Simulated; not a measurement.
**PtSe₂: density, localisation and related maps**

```cif
data_structure
_symmetry_space_group_name_H-M 'P 1'
_symmetry_Int_Tables_number 1
_cell_length_a 5.0620
_cell_length_b 3.7240
_cell_length_c 15.9003
_cell_angle_alpha 90.000
_cell_angle_beta 90.000
_cell_angle_gamma 90.000
_cell_volume 299.74
loop_
_atom_site_label
_atom_site_type_symbol
_atom_site_fract_x
_atom_site_fract_y
_atom_site_fract_z
_atom_site_occupancy
Pt1 Pt 0.00000 0.75000 0.30425 1
Pt2 Pt 0.00000 0.25000 0.69575 1
Pt3 Pt 0.00000 0.75000 0.89858 1
Pt4 Pt 0.00000 0.25000 0.10142 1
Se1 Se 0.75000 0.25000 0.37186 1
Se2 Se 0.75000 0.75000 0.76336 1
Se3 Se 0.75000 0.25000 0.96619 1
Se4 Se 0.75000 0.75000 0.16903 1
Se5 Se 0.25000 0.75000 0.62814 1
Se6 Se 0.25000 0.25000 0.83097 1
Se7 Se 0.25000 0.75000 0.03381 1
Se8 Se 0.25000 0.25000 0.23664 1
```

Space group P2₁/m; not relaxed (largest force 1.0 eV/Å); computed pressure about −3 GPa in this cell.

All numbers below come from DFT LDA, scalar-relativistic, plane waves, PAW.

Core electrons are frozen (PAW), and the valence fields are smoothed inside the atomic spheres.

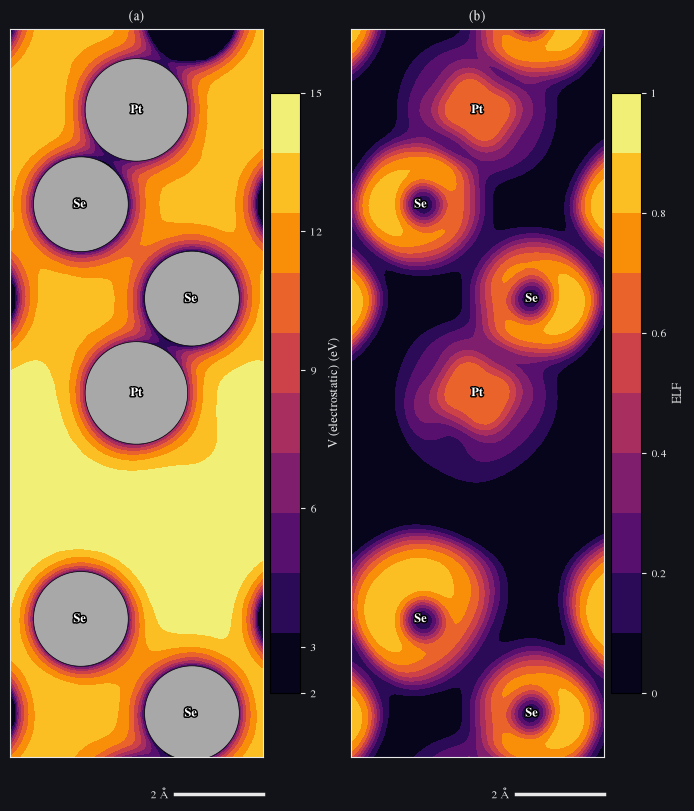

Figure 1. (a) electrostatic potential energy of an electron; (b) electron localisation function on the (010) plane of the conventional cell. Grey discs cover the atomic cores in the potential map.

Describe what can be read from this map.

Answer.
- The section cuts through Pt and Se sites.
- Pt–Se (2.49 Å): the ELF is about 0.45 at the midpoint.
- The features right at Pt lie inside the PAW spheres, where the map follows smoothed inner orbitals and isn't to be read closely.
- Outside the cores the potential energy rises away from the atoms and is highest about 2.6 Å from the nearest atoms; its zero is arbitrary.

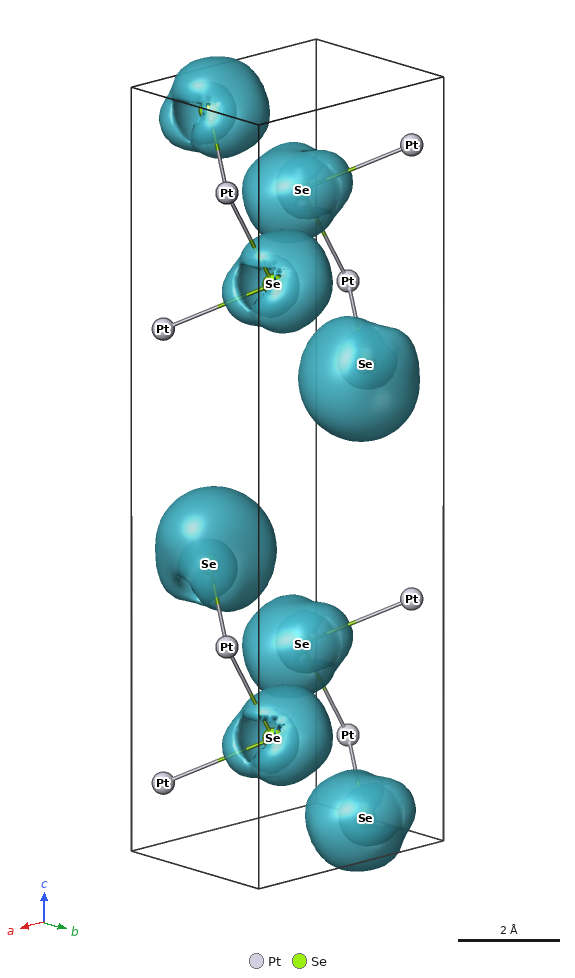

Figure 2. Isosurface of the ELF at 0.7 (cyan), seen at an oblique angle. Core shells and regions of very low density are left out. Sticks mark near contacts.

Describe the localisation domains.

Answer. The surface consists of eight regions wrapped around Se (the valence shell of each), counted in one cell of 12 atoms. Regions shared between cells count once.

Metal or insulator at this level of theory?

Answer. It has no gap at the Fermi level in this calculation; for some compounds with open d or f shells that is a failure of the functional, or of the magnetic order tried, and not a property.

Run time: the LDA single point behind this (12 atoms in its input) needed 6.1 min of wall time on 2 threads of Intel Xeon at 2.5 GHz (Skylake/Cascade Lake), with a peak memory of 2.8 GiB. The command was `dft run input.yaml --threads 2 --pin off --max-ram 5120MiB --backend cpu --events-out ev --progress --plain --runs-dir out`. The host was shared with other jobs. The program was a development build.
